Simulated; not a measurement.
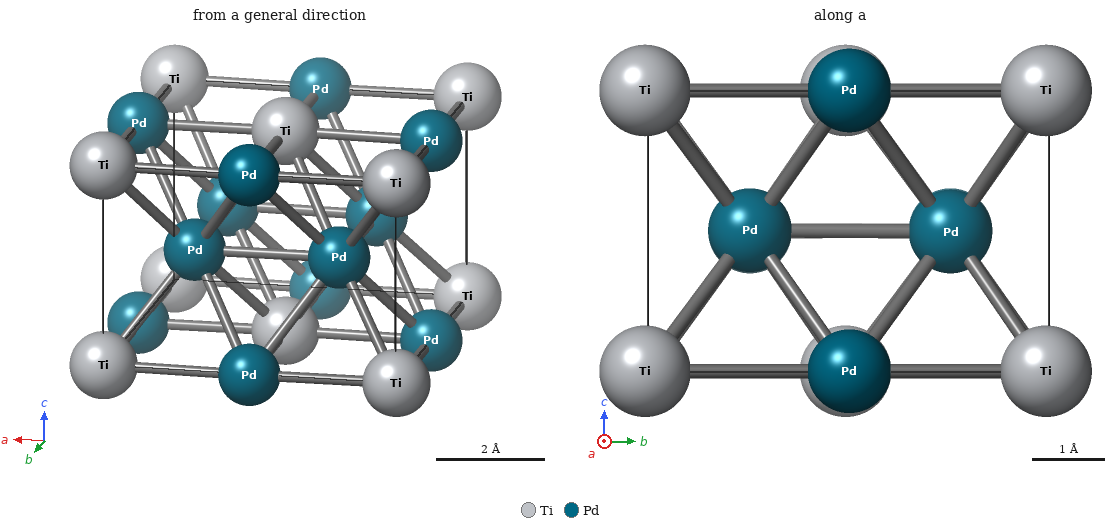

Ball-and-stick representation of a periodic structure, projected from a general direction and along the a axis. The conventional unit cell is outlined; an atom on or near a face, edge or corner is repeated at each equivalent position.

Size of the cell: a = 5.62 Å, b = 5.57 Å, c = 3.90 Å, α = 90.00°, β = 90.72°, γ = 90.00°.

Count the atoms and give the formula.

TiPd3. The cell holds 2 Ti, 6 Pd, counting shared atoms by their share.

To which lattice type does it belong?

Base-centred monoclinic.

Name the space group.

C2 (No. 5), with Ti on 2a, Pd on 2a and Pd on 4c.

The structure was taken from a structure as deposited in the Crystallography Open Database. The cell was then strained or its atoms displaced on purpose. A calculation with the program used it as input.

Run time: the PBE single point behind this (4 atoms in its input) took 31 s of wall time on one thread (processor not recorded). The program was a development build.
